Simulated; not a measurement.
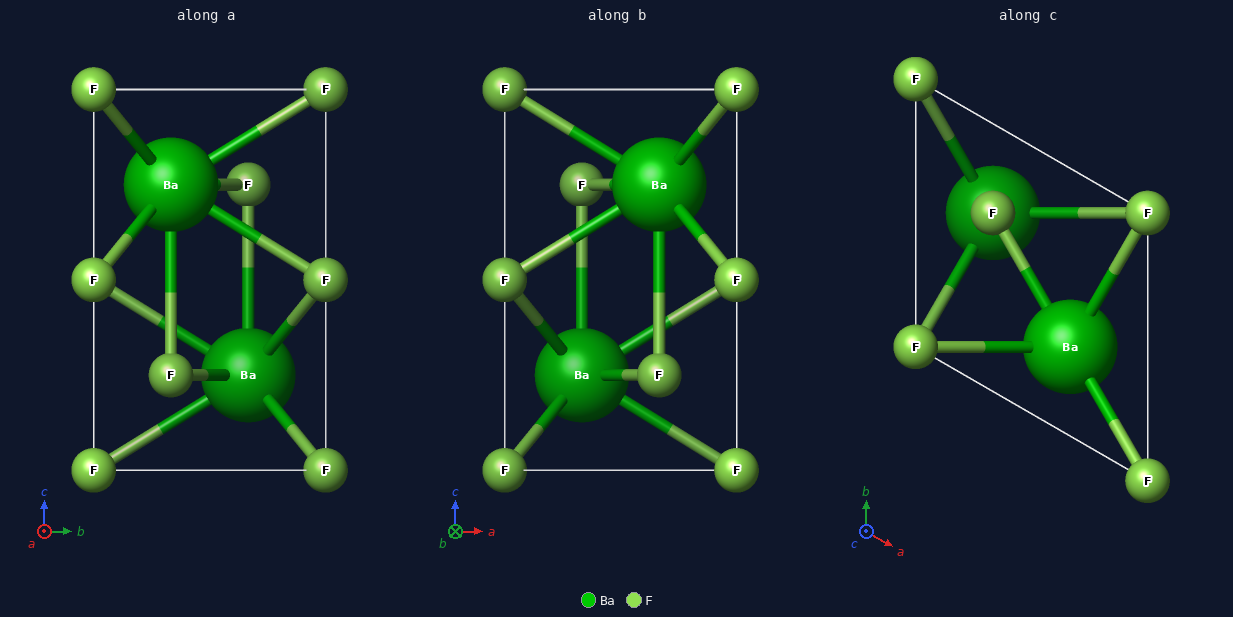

Structure drawing (ball-and-stick), viewed along the a axis, along the b axis and along the c axis. The edges of the conventional unit cell are marked.

Edges and angles: a = 4.415 Å, b = 4.415 Å, c = 6.279 Å, α = 90.00°, β = 90.00°, γ = 120.00°.

The composition is BaF2.

Question: State the space group and its number.

Answer: P6_3/mmc (No. 194), with Ba on 2c, F on 2a and F on 2d.

Question: Which prototype does it follow?

Answer: Ni₂In type.

Question: How far does the bonding extend?

Answer: The bonds build a three-dimensional framework.

Its origin is a structure listed in the Materials Project. Relaxation method: unnamed code, DFT PBE, scalar-relativistic, plane waves, PAW.

Timing: the PBE cell relaxation behind this (6 atoms in its input) took 30 s (wall time) on one thread of Intel Xeon Platinum 8488C (Sapphire Rapids), with a peak memory of 0.43 GiB. The host was shared with other jobs. The program was a development build.
